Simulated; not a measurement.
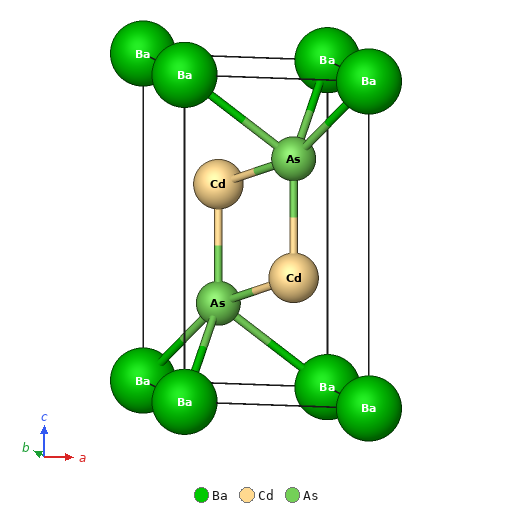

System: BaCd₂As₂, space group P-3m1 (No. 164). The picture shows the conventional cell.

The given structure:
```yaml
crystal:
  lattice:
    - [4.56045, 0.00000, 0.00000]
    - [-2.28023, 3.94947, 0.00000]
    - [0.00000, 0.00000, 7.75629]
  atoms:
    - { symbol: Ba, position: [0.00000, 0.00000, 0.00000] }
    - { symbol: Cd, position: [0.33333, 0.66667, 0.62900] }
    - { symbol: Cd, position: [0.66667, 0.33333, 0.37100] }
    - { symbol: As, position: [0.33333, 0.66667, 0.26484] }
    - { symbol: As, position: [0.66667, 0.33333, 0.73516] }
```

Method: plane-wave DFT, no spin polarisation; energies at scaled volumes of the given cell, shape and fractions fixed, counted from the fit's minimum, third-order Birch-Murnaghan fit. Level: PBEsol.

- k mesh: 7×7×4
- occupations: Fermi–Dirac
- smearing width: 0.05 eV
- potentials: built-in PAW
- wave cutoff: 420 eV
- density cutoff: 1680 eV

What does the calculation give for the energy and pressure against volume? The volume takes the values 26.26, 26.82, 27.38, 27.94, 28.50, 29.06, 29.62 Å³/atom.

A third-order Birch–Murnaghan fit gives V0 = 26.71 Å³/atom, B0 = 54.1 GPa and B′ = 4.7. The energy is 1.32 meV/atom at volume 26.26 Å³/atom and 43.81 meV/atom at 29.62 Å³/atom; the lowest computed point is at volume 26.82 Å³/atom (0.08 meV/atom). The pressure falls from 0.96 GPa at volume 26.26 Å³/atom to −4.38 GPa at 29.62 Å³/atom, and changes sign near 26.72 Å³/atom.

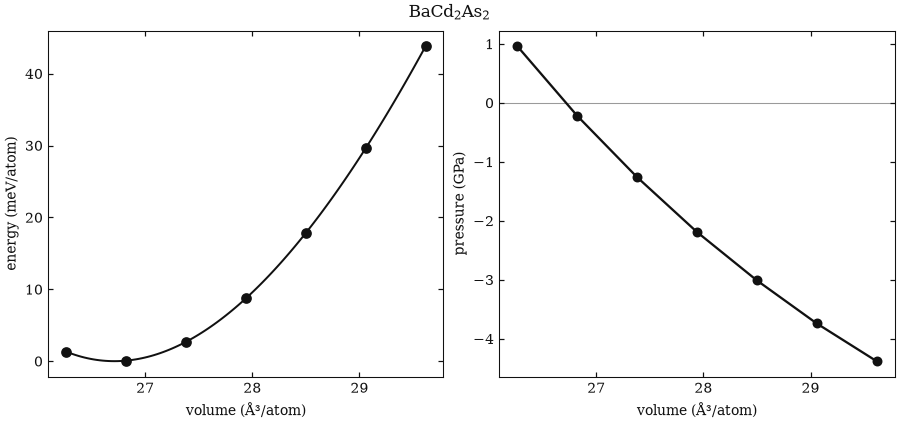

Caveats: the atomic fractions, and in a volume scan the shape, are frozen while scaling, which makes layered, chain and framework solids too stiff.

Time and hardware: the PBEsol equation of state behind this (5 atoms in its input) took 46 s on 2 threads of Arm Neoverse V2. The host was shared with other jobs. The program was a development build.
